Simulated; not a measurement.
System: CO on a slab of content Mo.

Starting cell:
```
CELL_PARAMETERS angstrom
3.12930 0.00000 0.00000
0.00000 3.12930 0.00000
0.00000 0.00000 23.25860
ATOMIC_POSITIONS crystal
Mo 0.50000 0.50000 0.36546
Mo 0.00000 0.00000 0.43273
Mo 0.50000 0.50000 0.49830
Mo 0.00000 0.00000 0.56817
Mo 0.50000 0.50000 0.62744
```

Computed with an electronic-structure code: adsorption at several starting sites on a slab cut from the named crystal, one adsorbate a surface cell, the lower planes held, the adsorption energy counts from the clean slab and the free, spin-polarised adsorbate, negative where bound, plane waves with PAW datasets, Γ-centred k mesh. Level: PBEsol, no spin polarisation.

crystal formula Mo; crystal space group number 229; Miller index h 1; Miller index k 0; Miller index l 0; top plane Mo; bottom plane Mo; planes 5; surface cell (1, 1); slab thickness as cut 6.26 Å; vacuum 17 Å; surface area 9.793 Å²; wave cutoff 420 eV; k mesh 9×9×1; occupations Gaussian; smearing width 0.1 eV; boundary dipole corrected; adsorbate CO.

Sites are named by a rule of distances and placed in fractions of the cell vectors a and b; the slab's top layers relax too; key: 1 = top site at (0.50, 0.50); 2 = bridge site at (0.00, 0.50); 3 = hollow over site at (0.00, 0.00).

Describe the result: the adsorption energy of each starting site.

Among these starts the lowest is no. 3, at −2.269 eV; the next, no. 1, is 0.426 eV higher. In rising order: no. 3 (−2.269), no. 1 (−1.843), no. 2 (−1.765), in eV. The height over highest slab atom, in Å, is 2.043 for no. 1, 1.592 for no. 2 and 0.754 for no. 3. The dipole change, in e Å, is −0.127 for no. 1, −0.116 for no. 2 and −0.152 for no. 3.

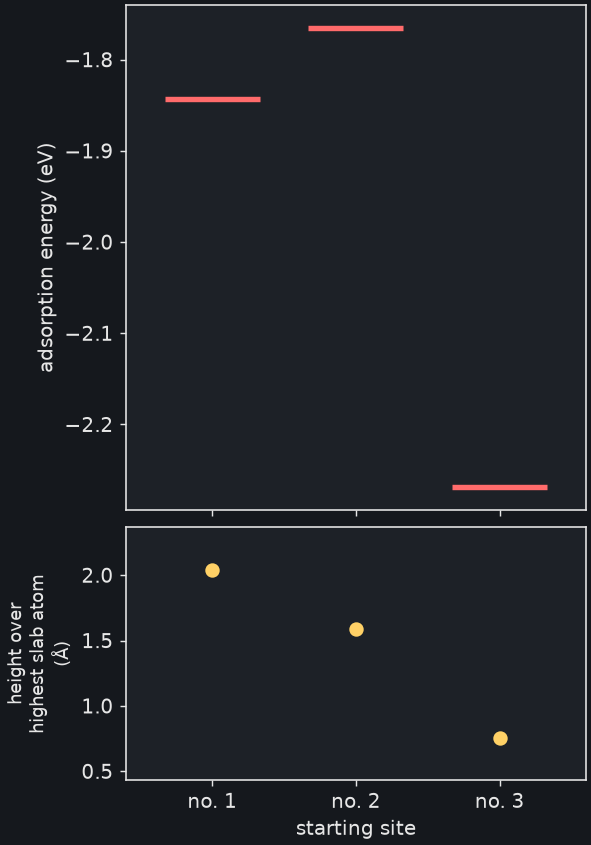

Note: no spin polarisation, a magnetic state may lie lower; xc potential rough in thin density.

Cost: 4 timed runs behind this (PBEsol relaxation; inputs of 5 to 7 atoms) needed 34 to 73 s of wall time each, on 1 to 2 threads of Arm Neoverse V2 or Intel Xeon Platinum 8488C (Sapphire Rapids). Launch command of the longest: `dft run input.yaml --threads 1 --pin off --max-ram 2560MiB --backend cpu --events-out ev --progress --plain --runs-dir out`. The hosts were shared, so the times are rough. The program was a development build.
